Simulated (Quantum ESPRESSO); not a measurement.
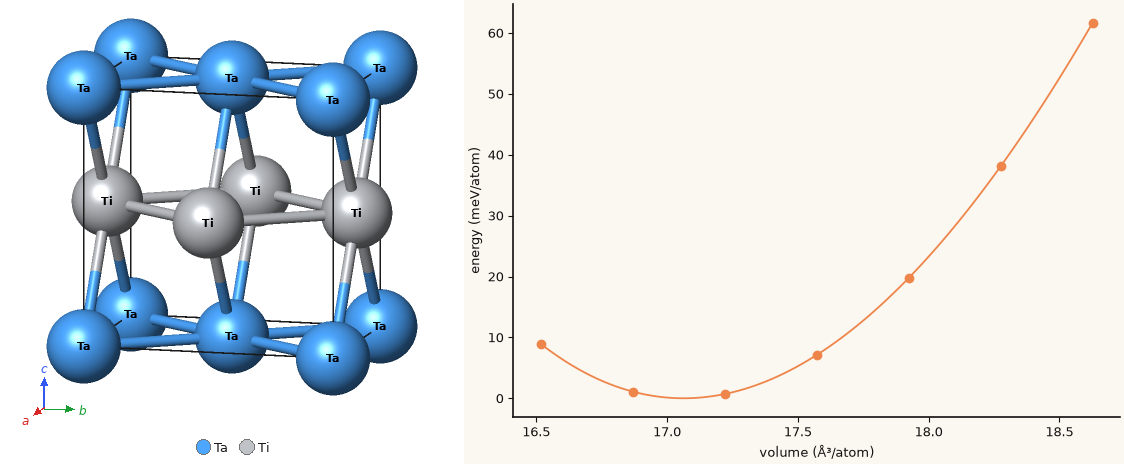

The plot gives the computed energy against volume for TaTi, space group Cmmm (No. 65). The conventional cell is drawn beside the plot.

The given structure:
```xyz
2
Lattice="1.6329 -2.2975 0.0000 1.6329 2.2975 0.0000 0.0000 0.0000 4.6841" Properties=species:S:1:pos:R:3 pbc="T T T"
Ta    0.0000    0.0000    0.0000
Ti    1.6329    0.0000    2.3421
```

Calculation (Quantum ESPRESSO 7.5): plane-wave DFT, no spin polarisation; energies at scaled volumes of the given cell, shape and fractions fixed, counted from the fit's minimum, third-order Birch-Murnaghan fit. Level: PBEsol.

```json
{"setting": "k mesh", "value": "10×10×6"}
{"setting": "occupations", "value": "Fermi–Dirac"}
{"setting": "smearing width", "value": "0.05 eV"}
{"setting": "potentials", "value": "GBRV 1.5 PBEsol"}
{"setting": "wave cutoff", "value": "761.9 eV"}
{"setting": "density cutoff", "value": "6095 eV"}
```

From this curve and the settings, what does the calculation give for the pressure at the same points?

The pressure falls from 5.34 GPa at volume 16.52 Å³/atom to −11.87 GPa at 18.63 Å³/atom, and changes sign near 17.06 Å³/atom.

```csv
volume (Å³/atom),pressure (GPa)
16.52,5.34
16.87,1.79
17.22,-1.44
17.57,-4.41
17.92,-7.13
18.28,-9.60
18.63,-11.87
```

Note: shape and atomic fractions are frozen while scaling, which makes layered, chain and framework solids too stiff.

Cost: the PBEsol equation of state behind this (2 atoms in its input) took 2.5 min of wall time on 2 MPI ranks of AMD EPYC 9R45 (Zen 5). Launch command: `OMP_NUM_THREADS=1 mpirun -n 2 pw.x -nk 2 -in pw.in > pw.out`. The host was shared with other jobs.
